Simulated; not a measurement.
LiAl27 (cell with a defect)

```cif
data_structure
_symmetry_space_group_name_H-M 'P 1'
_symmetry_Int_Tables_number 1
_cell_length_a 8.5736
_cell_length_b 8.5736
_cell_length_c 8.5736
_cell_angle_alpha 60.000
_cell_angle_beta 60.000
_cell_angle_gamma 60.000
_cell_volume 445.63
loop_
_atom_site_label
_atom_site_type_symbol
_atom_site_fract_x
_atom_site_fract_y
_atom_site_fract_z
_atom_site_occupancy
Al1 Al 0.66718 0.66576 0.66595 1
Al2 Al 0.33959 0.66420 0.66448 1
Al3 Al 0.01578 0.65150 0.65184 1
Al4 Al 0.66800 0.33082 0.66709 1
Al5 Al 0.33100 0.33556 0.66766 1
Al6 Al 0.99870 0.33407 0.66783 1
Al7 Al 0.64426 0.02338 0.64087 1
Al8 Al 0.33172 0.99910 0.66765 1
Al9 Al 0.01965 0.01648 0.64821 1
Al10 Al 0.66768 0.66649 0.33214 1
Al11 Al 0.33133 0.66772 0.33521 1
Al12 Al 0.99867 0.66788 0.33380 1
Al13 Al 0.66741 0.33370 0.33306 1
Al14 Al 0.33129 0.33451 0.33411 1
Al15 Al 0.99874 0.33364 0.33313 1
Al16 Al 0.66733 0.99921 0.33399 1
Al17 Al 0.33109 0.99917 0.33545 1
Al18 Al 0.00202 0.00030 0.33001 1
Al19 Al 0.64570 0.64191 0.02241 1
Al20 Al 0.33178 0.66771 0.99905 1
Al21 Al 0.01824 0.64915 0.01566 1
Al22 Al 0.66735 0.33432 0.99917 1
Al23 Al 0.33082 0.33573 0.99916 1
Al24 Al 0.00236 0.32895 0.00075 1
Al25 Al 0.64156 0.02612 0.02665 1
Al26 Al 0.33860 0.99808 0.99819 1
Al27 Al 0.00133 0.99984 0.00004 1
Li1 Li 0.81706 0.84291 0.83962 1
```

All numbers below come from an electronic-structure code, DFT PBE, scalar-relativistic, plane waves, PAW.

Question: What can the converged valence pseudo-density and electron localisation function tell about the bonding?

Answer: Li–Al (2.26 Å): ρ at the midpoint is about 0.21 e/Å³; the ELF peaks at about 0.70 in the valence shell of Al, 1.0 Å from its nucleus, and is about 0.60 at the midpoint.
Li–Al (2.28 Å): the density is about 0.21 e/Å³ at the midpoint; the ELF peaks at about 0.70 in the valence shell of Al, 1.0 Å from its nucleus, and is about 0.60 at the midpoint.
Al–Al (2.84 Å): ρ is about 0.21 e/Å³ halfway; the ELF peaks at about 0.65 between the atoms.

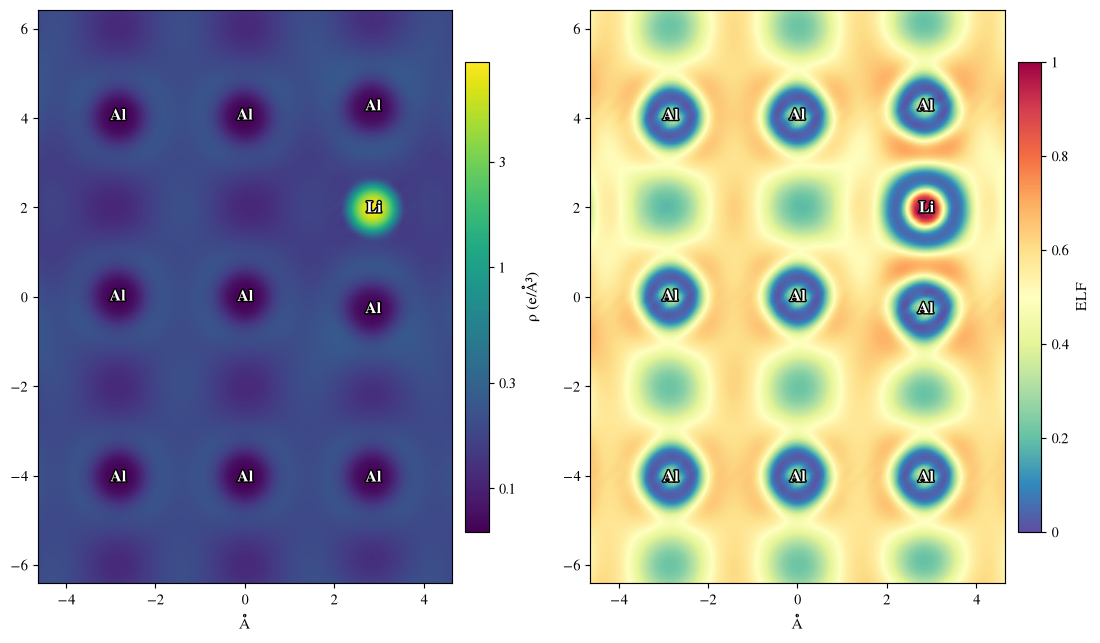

Computed valence pseudo-density and electron localisation function on the (11̄0) plane of the calculation cell, in this order. 

Cost: a run of the PBE relaxation behind this (28 atoms in its input) took 35 s (wall time) on 4 threads of Intel Xeon 6975P-C (Granite Rapids), with a peak memory of 1.2 GiB. Launch command: `dft run input.yaml --threads 4 --pin off --max-ram 8192MiB --backend cpu --events-out ev --progress --plain --runs-dir out`. The host was shared with other jobs. The program was a development build.
